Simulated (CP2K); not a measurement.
Input of the run:

```
&GLOBAL
  PROJECT csclo2_dos
  RUN_TYPE ENERGY_FORCE
  PRINT_LEVEL LOW
&END GLOBAL
&FORCE_EVAL
  METHOD QS
  STRESS_TENSOR ANALYTICAL
  &DFT
    BASIS_SET_FILE_NAME BASIS_MOLOPT_UZH
    POTENTIAL_FILE_NAME POTENTIAL_UZH
    &MGRID
      CUTOFF 600
      REL_CUTOFF 60
      NGRIDS 5
    &END MGRID
    &QS
      METHOD GPW
      EPS_DEFAULT 1.0E-10
    &END QS
    &KPOINTS
      SCHEME MONKHORST-PACK 6 6 3
      GAMMA_CENTERED T
      SYMMETRY T
      SYMMETRY_BACKEND SPGLIB
    &END KPOINTS
    &SCF
      SCF_GUESS ATOMIC
      EPS_SCF 1.0E-6
      MAX_SCF 100
      ADDED_MOS 22
      CHOLESKY OFF
      EPS_EIGVAL 1.0E-7
      &DIAGONALIZATION ON
        ALGORITHM STANDARD
      &END DIAGONALIZATION
      &MIXING ON
        METHOD BROYDEN_MIXING
        ALPHA 0.4
        BETA 1.5
        NBUFFER 8
      &END MIXING
      &SMEAR ON
        METHOD GAUSSIAN
        SIGMA [eV] 0.05
      &END SMEAR
    &END SCF
    &XC
      &XC_FUNCTIONAL
        &GGA_X_PBE_R
        &END GGA_X_PBE_R
        &GGA_C_PBE
        &END GGA_C_PBE
      &END XC_FUNCTIONAL
    &END XC
    &PRINT
      &KPOINTS ON
      &END KPOINTS
      &MULLIKEN ON
      &END MULLIKEN
      &MO ON
        ENERGIES T
        OCCUPATION_NUMBERS T
        &EACH
          QS_SCF 0
        &END EACH
        ADD_LAST NUMERIC
      &END MO
      &E_DENSITY_CUBE ON
        STRIDE 2
      &END E_DENSITY_CUBE
      &V_HARTREE_CUBE ON
        STRIDE 2
      &END V_HARTREE_CUBE
      &ELF_CUBE ON
        STRIDE 2
      &END ELF_CUBE
      &DOS ON
        &CURVE
          ENERGY_UNIT EV
          ENERGY_ZERO ABSOLUTE
          &BROADEN
            TYPE GAUSSIAN
            WIDTH [eV] 0.2
          &END BROADEN
        &END CURVE
        DELTA_E 0.001837
      &END DOS
    &END PRINT
  &END DFT
  &SUBSYS
    &CELL
      ABC 4.8128776589 4.8128776589 8.5735950000
      ALPHA_BETA_GAMMA 90.0000000000 90.0000000000 90.6391057193
      PERIODIC XYZ
    &END CELL
    &COORD
      SCALED
      Cs  0.5000000000 0.5000000000 0.0000000000
      Cs  0.5000000000 0.5000000000 0.5000000000
      Cl  0.0241760000 0.9758240000 0.7500000000
      Cl  0.9758240000 0.0241760000 0.2500000000
      O   0.3487610000 0.0349920000 0.7500000000
      O   0.9650080000 0.6512390000 0.7500000000
      O   0.0349920000 0.3487610000 0.2500000000
      O   0.6512390000 0.9650080000 0.2500000000
    &END COORD
    &KIND Cs
      BASIS_SET TZVP-MOLOPT-PBE-GTH-q9
      POTENTIAL GTH-PBE-q9
    &END KIND
    &KIND Cl
      BASIS_SET TZVP-MOLOPT-PBE-GTH-q7
      POTENTIAL GTH-PBE-q7
    &END KIND
    &KIND O
      BASIS_SET TZVP-MOLOPT-PBE-GTH-q6
      POTENTIAL GTH-PBE-q6
    &END KIND
    &PRINT
      &ATOMIC_COORDINATES ON
      &END ATOMIC_COORDINATES
      &CELL ON
      &END CELL
    &END PRINT
  &END SUBSYS
  &PRINT
    &FORCES ON
    &END FORCES
    &STRESS_TENSOR ON
    &END STRESS_TENSOR
  &END PRINT
&END FORCE_EVAL
```

System: CsO2Cl, space group Cmcm (No. 63), 8 atoms in the primitive cell.

Method: revPBE, POTENTIAL_UZH Cs GTH-PBE-q9, Cl GTH-PBE-q7, O GTH-PBE-q6; TZVP-MOLOPT-PBE-GTH basis, no spin polarisation, no spin-orbit coupling, 6×6×3 k mesh in the self-consistent step (CP2K).

What does the calculation give for the electronic structure?

There is a gap; over the k points computed it is 2.41 eV. Within the window shown, the tallest peak of the filled states lies 2.6 eV under the valence-band top, at about 21 states per eV and cell.

The density of states was taken with a broadening of 0.2 eV. The potentials were made for another functional. An odd mesh through Γ misses points on the zone boundary, where band edges often lie. The basis of atomic orbitals isn't converged, which shifts gaps and empty levels. LDA, GGA and most meta-GGA functionals understate gaps. The cell is at 3 GPa in this functional. The cell comes from a database of computed structures, and whether it is the stable form of this composition wasn't checked.

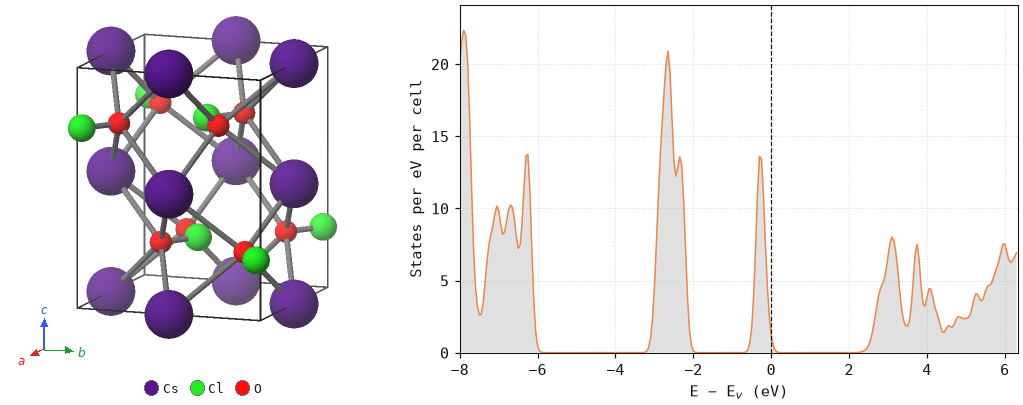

Density of states, beside the structure. Energies are counted from the top of the valence band.

The CP2K run behind this (8 atoms in its input) needed 60 s of wall time on one thread of Intel Xeon 6975P-C (Granite Rapids). Command: `OMP_NUM_THREADS=1 cp2k.psmp -i csclo2_dos.inp -o csclo2_dos.out`. The host was shared, so the time is rough.
